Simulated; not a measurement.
## Run report: La3Ni4BiSi4, geometry relaxation (part 1 of 2)

- system: La3Ni4BiSi4 (12 atoms in the cell)
- method: DFT PBE, scalar-relativistic, plane waves, PAW, no spin polarisation

The structure derives from a Materials Project entry. It belongs to a series of runs on one base structure; here: 3 La, 1 Bi on the 4 sites of La, cell and atoms relaxed. Figures and captions count atoms from 1; the log counts them from 0 in places.

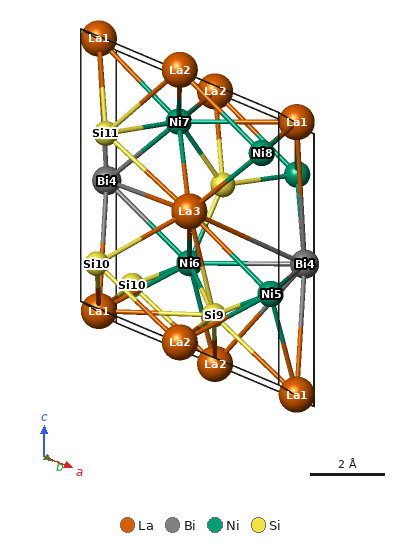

**Figure 1.** The input geometry (ball-and-stick view of the cell of the calculation, seen at an oblique angle; atoms are numbered from 1 in the order of the input). An atom can appear more than once, as a periodic image.

Input file
```yaml
crystal:
  lattice:
    - [4.2131256272, -4.2131256272, 0.0]
    - [4.2131256272, 4.2131256272, 0.0]
    - [-2.1065628136, 2.1065628136, 6.8420489255]
  atoms:
    - { symbol: La, position: [0.0020640583, 0.4974721317, 0.0045482271] }
    - { symbol: La, position: [0.4992929968, 0.0024007882, 0.0028616531] }
    - { symbol: La, position: [0.5038869196, 0.2462886706, 0.5042613167] }
    - { symbol: Bi, position: [-0.003484988, 0.7514968226, 0.5017647171] }
    - { symbol: Ni, position: [0.9134848136, 0.2523094897, 0.3276011002] }
    - { symbol: Ni, position: [0.4142812873, 0.7533207761, 0.326966314] }
    - { symbol: Ni, position: [0.4058344546, 0.4993074003, 0.8236961221] }
    - { symbol: Ni, position: [0.9160016856, -0.0084419017, 0.8249553054] }
    - { symbol: Si, position: [0.5826951426, 0.4991642612, 0.1675685408] }
    - { symbol: Si, position: [0.0814195513, -0.0031046591, 0.1630198537] }
    - { symbol: Si, position: [0.0816517966, 0.2500305378, 0.6607918053] }
    - { symbol: Si, position: [0.5832723398, 0.752004794, 0.6657733611] }
basis:
  ecutwfc: 420
kpoints:
  mp_grid: { grid: [4, 4, 4] }
hamiltonian:
  xc: pbe
scf:
  occupations: { method: gaussian, width: 0.05 }
output:
  forces: true
  stress: true
  eigenvalues: true
  write_density: true
  write_potential: true
  elf: true
  volumetric_format: npy
relax:
  adjacent_minimum: "off"
  f_tol: 0.03
  max_steps: 45
  cell: { stress_tol: 0.2 }
```

Command:
```bash
dft run input.yaml --threads 8 --pin off --max-ram 14336MiB --backend cpu --events-out ev --progress --plain --runs-dir out
```

The program's output
```
Engine: dft, aarch64-unknown-linux-gnu
Pseudopotentials: kind: paw
Pseudopotential: La, paw, valence charge 11, recommended cutoff 420 eV (normal), La.paw
Pseudopotential: Bi, paw, valence charge 15, recommended cutoff 420 eV (normal), Bi.paw
Pseudopotential: Ni, paw, valence charge 18, recommended cutoff 420 eV (normal), Ni.paw
Pseudopotential: Si, paw, valence charge 4, recommended cutoff 420 eV (normal), Si.paw
Functional definition: PBE
  parameter kappa = 0.804
  parameter beta = 0.06672455060314922
  exchange = pbe_x(kappa = kappa, mu = beta*pi^2/3)
  correlation = pbe_c(beta = beta)
Crystal: 12 atoms, lattice volume = 242.899 Å³
Basis set: ecut = 420 eV, 4709 PW (Γ), exchange–correlation on 80×80×100 points (8 copies of the dense FFT grid, shifted against one another)
Bands: 82, of which v1, the nominal top of the filled ones, is band 68 counted from 1 (67 counted from 0)
Symmetry: 1 space group operations
Space group: P1 (ITA 1), of the structure as read, at distance tolerance 6.2e-5 Å
k-points: 36 of 64 (time reversal used)
Non-local potential: La, projectors of the file, l = 0: 3, l = 1: 2, l = 2: 2, l = 3: 3
Non-local potential: Bi, projectors of the file, l = 0: 2, l = 1: 2, l = 2: 2, l = 3: 2
Non-local potential: Ni, projectors of the file, l = 0: 3, l = 1: 2, l = 2: 3, l = 3: 1
Non-local potential: Si, projectors of the file, l = 0: 2, l = 1: 2, l = 2: 2
PAW form: soft (Blöchl's): semilocal exchange-correlation on the pseudo side does not see the compensation charge
PAW one-centre angular grid: La, 590 points (default); XC on 64 Gauss nodes
PAW one-centre angular grid: Bi, 590 points (default); XC on 64 Gauss nodes
PAW one-centre angular grid: Ni, 590 points (default); XC on 64 Gauss nodes
PAW one-centre angular grid: Si, 110 points (default); XC on 64 Gauss nodes
Initial density: superposition of atomic densities (neutral atoms: chi_scale 0, normalization atom), corrected by the library's trained network
Initial wavefunctions: pseudopotential atomic-orbital guess
Functional: x = pbe(κ = 0.804, μ = 0.2195149727645171), c = pbe(β = 0.06672455060314922)
SCF iter   1: F=—  HF=-57055.416345 eV  |F-HF|=—  |Δ(HF+E_count)|=         —  Δρ=5.40e-3  dr2=6.53e-2  ethr=1.77e-3  ⟨swp⟩=7.6  Hψ=12530  notcnv=0  defer=40
preconditioner: auto → Kerker (q_TF=auto, 2.477 Å⁻¹)  [metal: Δε(μ)=0.004 eV  Ē_g=8.948 eV  σ=0.050 eV  W_gap=0.04  n_scr=62 (ndim 8)  ℏωp=23.6 eV  f_vac=0.000  D(μ)=8.76/eV (n_scr^D=74)]
SCF iter   2: F=—  HF=-57055.418675 eV  |F-HF|=—  |Δ(HF+E_count)|=   2.33e-3  Δρ=2.50e-3  dr2=1.98e-2  ethr=4.80e-5  ⟨swp⟩=2.0  Hψ=5883  notcnv=0  defer=198
SCF iter   3: F=—  HF=-57055.416493 eV  |F-HF|=—  |Δ(HF+E_count)|=   2.18e-3  Δρ=1.06e-3  dr2=6.60e-3  ethr=1.46e-5  ⟨swp⟩=2.1  Hψ=4359  notcnv=0  defer=198
SCF iter   4: F=—  HF=-57055.415433 eV  |F-HF|=—  |Δ(HF+E_count)|=   1.06e-3  Δρ=3.13e-4  dr2=6.09e-4  ethr=4.85e-6  ⟨swp⟩=2.0  Hψ=3802  notcnv=0  defer=198
SCF iter   5: F=—  HF=-57055.415336 eV  |F-HF|=—  |Δ(HF+E_count)|=   9.70e-5  Δρ=1.97e-4  dr2=8.97e-5  ethr=4.48e-7  ⟨swp⟩=2.0  Hψ=4797  notcnv=0  defer=198
SCF iter   6: F=—  HF=-57055.415136 eV  |F-HF|=—  |Δ(HF+E_count)|=   2.00e-4  Δρ=1.18e-4  dr2=2.59e-5  ethr=6.60e-8  ⟨swp⟩=2.0  Hψ=3975  notcnv=0  defer=215
SCF iter   7: F=—  HF=-57055.415134 eV  |F-HF|=—  |Δ(HF+E_count)|=   1.56e-6  Δρ=1.50e-5  dr2=7.53e-7  ethr=1.91e-8  ⟨swp⟩=2.0  Hψ=3433  notcnv=0  defer=215
SCF iter   8: F=—  HF=-57055.415134 eV  |F-HF|=—  |Δ(HF+E_count)|=   2.17e-8  Δρ=9.96e-6  dr2=1.94e-7  ethr=5.54e-10  ⟨swp⟩=2.1  Hψ=5093  notcnv=0  defer=215
SCF iter   9: F=-57055.415134 eV  HF=-57055.415134 eV  |F-HF|=1.70e-8  |Δ(HF+E_count)|=   1.95e-8  Δρ=2.64e-6  dr2=2.12e-8  ethr=7.35e-11  ⟨swp⟩=19.8  Hψ=28172  notcnv=0
SCF 1 converged in 9 iterations: F = -57055.415134 eV  dr2 = 2.12e-8
  greatest PAW one-centre occupation: 1.001 electrons in one spin orbital (limit 2), on the Ni atom at site 5 (counted from 0), in its partial waves of l = 1
relax step   1: F+E_penalty+E_count = -57055.41513417 eV  Δ(F+E_penalty+E_count) = +0.000e0 eV  max|allowed force component| = 4.401e-1 eV/Å  Δτ_max = 0.0000 Å  P = -0.302 GPa  Ω = 242.899 Å³  (9 SCF iters, dr2 threshold 1.00e-7 eV, accepted)
Crystal: 12 atoms, lattice volume = 241.435 Å³
Basis set: ecut = 420 eV, 4697 PW (Γ), exchange–correlation on 80×80×100 points (8 copies of the dense FFT grid, shifted against one another)
Initial density: handed on by an earlier stage of this run
Initial wavefunctions: those handed on with the density
iter 1 solved again at ethr=4.74e-5 eV; its pass at ethr=3.10e-3 eV (dr2=6.45e-2 eV) is discarded
SCF iter   1: F=—  HF=-57055.515191 eV  |F-HF|=—  |Δ(HF+E_count)|=         —  Δρ=4.05e-3  dr2=6.63e-2  ethr=4.74e-5  ⟨swp⟩=4.7  Hψ=18085  notcnv=0  defer=3
preconditioner: auto → Kerker (q_TF=auto, 2.479 Å⁻¹)  [metal: Δε(μ)=0.013 eV  Ē_g=8.964 eV  σ=0.050 eV  W_gap=0.14  n_scr=62 (ndim 8)  ℏωp=23.7 eV  f_vac=0.000  D(μ)=8.73/eV (n_scr^D=72)]
SCF iter   2: F=—  HF=-57055.507593 eV  |F-HF|=—  |Δ(HF+E_count)|=   7.60e-3  Δρ=2.19e-3  dr2=2.51e-2  ethr=4.74e-5  ⟨swp⟩=1.1  Hψ=2956  notcnv=0
SCF iter   3: F=—  HF=-57055.502747 eV  |F-HF|=—  |Δ(HF+E_count)|=   4.85e-3  Δρ=8.83e-4  dr2=1.74e-3  ethr=1.85e-5  ⟨swp⟩=2.5  Hψ=4300  notcnv=0  defer=1
SCF iter   4: F=—  HF=-57055.502488 eV  |F-HF|=—  |Δ(HF+E_count)|=   2.59e-4  Δρ=2.64e-4  dr2=1.77e-4  ethr=1.28e-6  ⟨swp⟩=2.0  Hψ=5403  notcnv=0  defer=1
SCF iter   5: F=—  HF=-57055.502249 eV  |F-HF|=—  |Δ(HF+E_count)|=   2.38e-4  Δρ=6.86e-5  dr2=1.46e-5  ethr=1.30e-7  ⟨swp⟩=2.4  Hψ=4485  notcnv=0  defer=1
SCF iter   6: F=—  HF=-57055.502248 eV  |F-HF|=—  |Δ(HF+E_count)|=   1.31e-6  Δρ=3.89e-5  dr2=3.28e-6  ethr=1.08e-8  ⟨swp⟩=2.0  Hψ=5200  notcnv=0  defer=1
SCF iter   7: F=-57055.502247 eV  HF=-57055.502248 eV  |F-HF|=5.91e-7  |Δ(HF+E_count)|=   1.27e-7  Δρ=1.82e-5  dr2=6.13e-7  ethr=8.82e-10  ⟨swp⟩=20.7  Hψ=37285  notcnv=0
SCF 2 converged in 7 iterations: F = -57055.502247 eV  dr2 = 6.13e-7
  Residual-converged pass: ⟨swp⟩=1.1  Hψ=3098  notcnv=0  max |occ|·‖R‖ = 7.0e-9 eV (tolerance 1.0e-8 eV)  dr2=6.13e-7  dr2_onsite=1.69e-7  max |Δocc| = 6.9e-12
relax step   2: F+E_penalty+E_count = -57055.50224726 eV  Δ(F+E_penalty+E_count) = -8.711e-2 eV  max|allowed force component| = 2.145e-1 eV/Å  Δτ_max = 0.0951 Å  P = +0.113 GPa  Ω = 241.435 Å³  energy of the carried Pulay correction = +2.193e-4 eV  (7 SCF iters, dr2 threshold 1.20e-6 eV, accepted)
Crystal: 12 atoms, lattice volume = 241.658 Å³
Basis set: ecut = 420 eV, 4707 PW (Γ), exchange–correlation on 80×80×100 points (8 copies of the dense FFT grid, shifted against one another)
iter 1 solved again at ethr=2.01e-5 eV; its pass at ethr=3.10e-3 eV (dr2=2.74e-2 eV) is discarded
SCF iter   1: F=—  HF=-57055.525344 eV  |F-HF|=—  |Δ(HF+E_count)|=         —  Δρ=2.45e-3  dr2=2.84e-2  ethr=2.01e-5  ⟨swp⟩=3.8  Hψ=15067  notcnv=0  defer=3
preconditioner: auto → Kerker (q_TF=auto, 2.479 Å⁻¹)  [metal: Δε(μ)=0.012 eV  Ē_g=8.973 eV  σ=0.050 eV  W_gap=0.13  n_scr=62 (ndim 8)  ℏωp=23.6 eV  f_vac=0.000  D(μ)=8.41/eV (n_scr^D=62)]
SCF iter   2: F=—  HF=-57055.522060 eV  |F-HF|=—  |Δ(HF+E_count)|=   3.28e-3  Δρ=1.33e-3  dr2=1.16e-2  ethr=2.01e-5  ⟨swp⟩=1.2  Hψ=2958  notcnv=0  defer=2
SCF iter   3: F=—  HF=-57055.519694 eV  |F-HF|=—  |Δ(HF+E_count)|=   2.37e-3  Δρ=4.11e-4  dr2=5.56e-4  ethr=8.52e-6  ⟨swp⟩=2.0  Hψ=4264  notcnv=0
SCF iter   4: F=—  HF=-57055.519419 eV  |F-HF|=—  |Δ(HF+E_count)|=   2.75e-4  Δρ=1.78e-4  dr2=7.40e-5  ethr=4.09e-7  ⟨swp⟩=2.0  Hψ=5387  notcnv=0
SCF iter   5: F=—  HF=-57055.519414 eV  |F-HF|=—  |Δ(HF+E_count)|=   5.24e-6  Δρ=4.17e-5  dr2=4.98e-6  ethr=5.44e-8  ⟨swp⟩=2.6  Hψ=4857  notcnv=0
SCF iter   6: F=-57055.519413 eV  HF=-57055.519414 eV  |F-HF|=3.20e-7  |Δ(HF+E_count)|=   2.67e-7  Δρ=1.65e-5  dr2=5.62e-7  ethr=8.82e-10  ⟨swp⟩=21.4  Hψ=38432  notcnv=0
SCF 3 converged in 6 iterations: F = -57055.519413 eV  dr2 = 5.62e-7
relax step   3: F+E_penalty+E_count = -57055.51941323 eV  Δ(F+E_penalty+E_count) = -1.717e-2 eV  max|allowed force component| = 1.038e-1 eV/Å  Δτ_max = 0.0451 Å  P = -0.015 GPa  Ω = 241.658 Å³  energy of the carried Pulay correction = +1.858e-4 eV  (6 SCF iters, dr2 threshold 1.20e-6 eV, accepted)
Crystal: 12 atoms, lattice volume = 241.336 Å³
iter 1 solved again at ethr=9.62e-6 eV; its pass at ethr=3.10e-3 eV (dr2=1.31e-2 eV) is discarded
SCF iter   1: F=—  HF=-57055.525759 eV  |F-HF|=—  |Δ(HF+E_count)|=         —  Δρ=2.26e-3  dr2=1.29e-2  ethr=9.62e-6  ⟨swp⟩=2.7  Hψ=14940  notcnv=0  defer=2
preconditioner: auto → Kerker (q_TF=auto, 2.480 Å⁻¹)  [metal: Δε(μ)=0.001 eV  Ē_g=8.983 eV  σ=0.050 eV  W_gap=0.01  n_scr=62 (ndim 8)  ℏωp=23.7 eV  f_vac=0.000  D(μ)=8.90/eV (n_scr^D=74)]
SCF iter   2: F=—  HF=-57055.523937 eV  |F-HF|=—  |Δ(HF+E_count)|=   1.82e-3  Δρ=1.21e-3  dr2=5.00e-3  ethr=9.52e-6  ⟨swp⟩=1.1  Hψ=2955  notcnv=0  defer=1
SCF iter   3: F=—  HF=-57055.522854 eV  |F-HF|=—  |Δ(HF+E_count)|=   1.08e-3  Δρ=2.19e-4  dr2=1.78e-4  ethr=3.67e-6  ⟨swp⟩=2.3  Hψ=4689  notcnv=0
SCF iter   4: F=—  HF=-57055.522626 eV  |F-HF|=—  |Δ(HF+E_count)|=   2.28e-4  Δρ=1.26e-4  dr2=3.58e-5  ethr=1.31e-7  ⟨swp⟩=2.0  Hψ=5398  notcnv=0
SCF iter   5: F=—  HF=-57055.522623 eV  |F-HF|=—  |Δ(HF+E_count)|=   2.46e-6  Δρ=4.59e-5  dr2=5.65e-6  ethr=2.63e-8  ⟨swp⟩=2.0  Hψ=3795  notcnv=0
SCF iter   6: F=-57055.522623 eV  HF=-57055.522623 eV  |F-HF|=9.86e-8  |Δ(HF+E_count)|=   3.11e-7  Δρ=8.93e-6  dr2=3.04e-7  ethr=4.95e-10  ⟨swp⟩=19.5  Hψ=35336  notcnv=0
SCF 4 converged in 6 iterations: F = -57055.522623 eV  dr2 = 3.04e-7
relax step   4: F+E_penalty+E_count = -57055.52262289 eV  Δ(F+E_penalty+E_count) = -3.210e-3 eV  max|allowed force component| = 9.235e-2 eV/Å  Δτ_max = 0.0423 Å  P = +0.134 GPa  Ω = 241.336 Å³  energy of the carried Pulay correction = +2.342e-4 eV  (6 SCF iters, dr2 threshold 6.74e-7 eV, accepted)
Crystal: 12 atoms, lattice volume = 241.423 Å³
iter 1 solved again at ethr=3.22e-6 eV; its pass at ethr=3.10e-3 eV (dr2=4.38e-3 eV) is discarded
SCF iter   1: F=—  HF=-57055.526282 eV  |F-HF|=—  |Δ(HF+E_count)|=         —  Δρ=1.14e-3  dr2=4.64e-3  ethr=3.22e-6  ⟨swp⟩=2.5  Hψ=14328  notcnv=0
preconditioner: auto → Kerker (q_TF=auto, 2.479 Å⁻¹)  [metal: Δε(μ)=0.005 eV  Ē_g=8.979 eV  σ=0.050 eV  W_gap=0.06  n_scr=62 (ndim 8)  ℏωp=23.7 eV  f_vac=0.000  D(μ)=8.85/eV (n_scr^D=74)]
SCF iter   2: F=—  HF=-57055.525722 eV  |F-HF|=—  |Δ(HF+E_count)|=   5.60e-4  Δρ=5.57e-4  dr2=1.47e-3  ethr=3.22e-6  ⟨swp⟩=1.0  Hψ=2952  notcnv=0
SCF iter   3: F=—  HF=-57055.525445 eV  |F-HF|=—  |Δ(HF+E_count)|=   2.77e-4  Δρ=2.10e-4  dr2=1.20e-4  ethr=1.08e-6  ⟨swp⟩=2.0  Hψ=4709  notcnv=0
SCF iter   4: F=—  HF=-57055.525253 eV  |F-HF|=—  |Δ(HF+E_count)|=   1.91e-4  Δρ=6.61e-5  dr2=9.97e-6  ethr=8.83e-8  ⟨swp⟩=2.0  Hψ=5299  notcnv=0
SCF iter   5: F=—  HF=-57055.525253 eV  |F-HF|=—  |Δ(HF+E_count)|=   5.08e-7  Δρ=1.42e-5  dr2=7.93e-7  ethr=7.33e-9  ⟨swp⟩=2.5  Hψ=4536  notcnv=0
SCF iter   6: F=-57055.525253 eV  HF=-57055.525253 eV  |F-HF|=4.03e-8  |Δ(HF+E_count)|=   4.04e-8  Δρ=5.23e-6  dr2=9.70e-8  ethr=3.92e-10  ⟨swp⟩=20.0  Hψ=32539  notcnv=0
SCF 5 converged in 6 iterations: F = -57055.525253 eV  dr2 = 9.70e-8
relax step   5: F+E_penalty+E_count = -57055.52525286 eV  Δ(F+E_penalty+E_count) = -2.630e-3 eV  max|allowed force component| = 1.433e-2 eV/Å  Δτ_max = 0.0281 Å  P = +0.067 GPa  Ω = 241.423 Å³  energy of the carried Pulay correction = +2.210e-4 eV  (6 SCF iters, dr2 threshold 5.33e-7 eV, accepted)
Initial wavefunctions: pseudopotential atomic-orbital guess (no wavefunctions were taken with the density)
iter 1 solved again at ethr=4.53e-6 eV; its pass at ethr=3.10e-3 eV (dr2=6.16e-3 eV) is discarded
SCF iter   1: F=—  HF=-57055.525006 eV  |F-HF|=—  |Δ(HF+E_count)|=         —  Δρ=1.34e-4  dr2=1.06e-6  ethr=4.53e-6  ⟨swp⟩=3.2  Hψ=21185  notcnv=0
eigensolver tolerance schedule: the retry pair's looser diagonalisation over-reported the residual by 5809.21 of it (diagonalisation noise at an unbounded share of the residual, at the tolerance the schedule requests for it); recorded, not acted on — ethr = c·dr2/N_el stays at c = 1.0e-1
preconditioner: auto → Kerker (q_TF=auto, 2.479 Å⁻¹)  [metal: Δε(μ)=0.003 eV  Ē_g=8.981 eV  σ=0.050 eV  W_gap=0.03  n_scr=62 (ndim 8)  ℏωp=23.7 eV  f_vac=0.000  D(μ)=8.81/eV (n_scr^D=74)]
SCF iter   2: F=—  HF=-57055.524995 eV  |F-HF|=—  |Δ(HF+E_count)|=   1.10e-5  Δρ=6.85e-5  dr2=3.93e-7  ethr=7.79e-10  ⟨swp⟩=4.0  Hψ=9566  notcnv=0
SCF iter   3: F=—  HF=-57055.525057 eV  |F-HF|=—  |Δ(HF+E_count)|=   6.21e-5  Δρ=7.79e-6  dr2=5.29e-8  ethr=2.89e-10  ⟨swp⟩=2.3  Hψ=4330  notcnv=0
SCF iter   4: F=—  HF=-57055.525057 eV  |F-HF|=—  |Δ(HF+E_count)|=   4.18e-7  Δρ=1.17e-6  dr2=5.51e-9  ethr=3.89e-11  ⟨swp⟩=2.0  Hψ=3579  notcnv=0
SCF iter   5: F=—  HF=-57055.525057 eV  |F-HF|=—  |Δ(HF+E_count)|=   2.30e-9  Δρ=7.87e-7  dr2=1.93e-9  ethr=4.05e-12  ⟨swp⟩=2.1  Hψ=4968  notcnv=0
SCF iter   6: F=-57055.525057 eV  HF=-57055.525057 eV  |F-HF|=1.75e-10  |Δ(HF+E_count)|=  1.16e-10  Δρ=3.26e-7  dr2=2.91e-10  ethr=1.41e-12  ⟨swp⟩=12.0  Hψ=19785  notcnv=0
SCF 6 converged in 6 iterations: F = -57055.525057 eV  dr2 = 2.91e-10
relax step   6: F+E_penalty+E_count = -57055.52505707 eV  Δ(F+E_penalty+E_count) = +1.958e-4 eV  max|allowed force component| = 1.446e-2 eV/Å  Δτ_max = 0.0000 Å  P = +0.068 GPa  Ω = 241.423 Å³  stress off target by 9.01e-2 GPa  SCF on the basis re-selected at this cell (its energy is not comparable with the rows above)  (6 SCF iters)
```

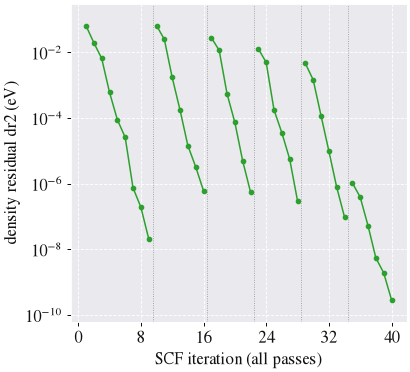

**Figure 2.** Convergence of the self-consistent field: density residual dr2 against the SCF iteration. The dotted lines part the SCF passes of the relaxation: geometry steps, rejected trials and re-solves on a re-selected basis. The 6 passes take 6 to 9 iterations each, 40 in all.

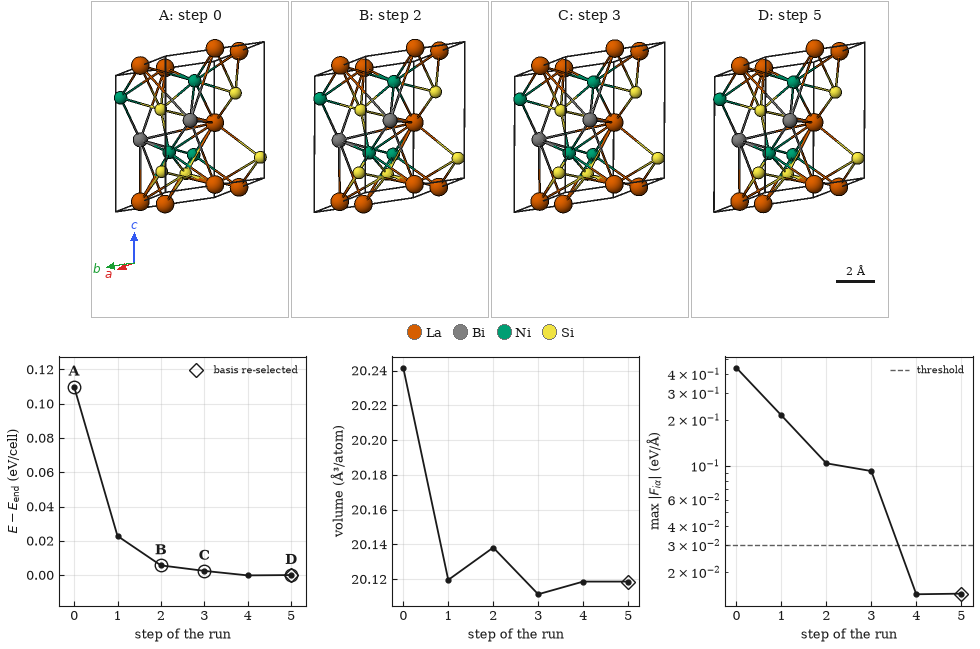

**Figure 3.** Frames of the relaxation (ball-and-stick view of the cell of the calculation, seen at an oblique angle) above the curves, on which the letters mark them (the first geometry is step 0 here and step 1 in the log).

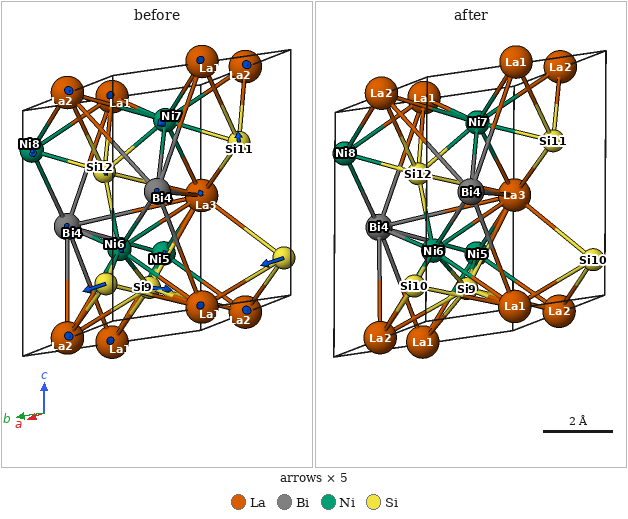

**Figure 4.** Before (left) and after (right) the relaxation, at one scale (ball-and-stick view of the cell of the calculation, seen at an oblique angle). The blue arrows give the displacements (without the part carried along by the change of the cell), magnified 5 times. After 4 geometry steps the energy has fallen by 0.110 eV per cell of the calculation. Largest force component: 0.44 eV/Å at the start, 0.014 eV/Å at the end. The pressure goes from −0.30 to 0.07 GPa. The atom that moves furthest relative to the cell is Si10 (0.15 Å). By element the largest moves are Si 0.15 Å, Ni 0.08 Å, La 0.08 Å, Bi 0.03 Å. Cell: a = b 5.958 → 5.957 Å (0.0 %), c 7.462 → 7.430 Å (−0.4 %), α 90.0° → 90.5°, β 113.5° → 113.7°, γ 90.0° → 88.7°. Volume −0.6 %. Among the contacts that change: La2–Ni7 3.205 → 3.345 Å, Bi4–Ni7 3.049 → 2.928 Å, La3–Bi4 4.261 → 4.167 Å, La1–Ni8 3.255 → 3.342 Å. A last SCF at the same geometry on a re-selected plane-wave basis shifts the energy by +0.2 meV per cell of the calculation. (Atoms are counted from 1 in the order of the input.)

The PBE cell relaxation behind this (12 atoms in its input) needed 77 s of wall time on 8 threads of Arm Neoverse V2, with a peak memory of 1.6 GiB. The host was shared, so the time is rough. The program was a development build.
